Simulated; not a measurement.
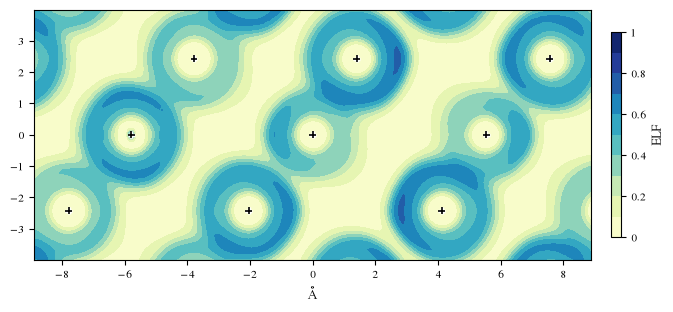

The electron localisation function on a plane through atoms (crosses mark nuclei in the plane).

Computed with DFT PBEsol, scalar-relativistic, plane waves, PAW.

Candidates:
A. BaAlGeH, a = 4.56 Å, b = 4.56 Å, c = 5.22 Å, α = 90.00°, β = 90.00°, γ = 120.00°. Space group P3m1; changed on purpose from its base cell (strain +0.050 along x and y, +0.000 along z, atoms carried along); computed pressure about −5 GPa in this cell.
B. Ge$_{2}$Sb$_{2}$Te$_{5}$, a = 4.20 Å, b = 4.20 Å, c = 17.10 Å, α = 90.00°, β = 90.00°, γ = 120.00°. Space group P-3m1; a structure from a database of computed crystals, not necessarily the ambient phase.
C. ScAl, a = 3.29 Å, b = 11.02 Å, c = 4.34 Å, α = 90.00°, β = 90.00°, γ = 90.00°. Space group Cmcm; a structure from a database of computed crystals, not necessarily the ambient phase.

### Which system is this?

Candidate B: Ge$_{2}$Sb$_{2}$Te$_{5}$ on the (110) plane of the conventional cell, which holds Ge, Sb and Te. Ge–Te (2.81 Å): the ELF peaks at about 0.70 in the valence shell of Te, 1.3 Å from its nucleus, and is about 0.70 at the midpoint. Sb–Te (3.14 Å): the ELF peaks at about 0.60 in the valence shell of Te, 1.3 Å from its nucleus, and is about 0.45 at the midpoint.

Wall-clock times: PBEsol single point (2 runs, 4 atoms), 4 to 11 s each on 1 to 2 threads of Intel Xeon 6975P-C (Granite Rapids); PBEsol cell relaxation (9 atoms), 3.3 min on 2 threads of Arm Neoverse V2. The times give a sense of scale, and aren't a controlled comparison. The hosts were shared, and the program was a development build.
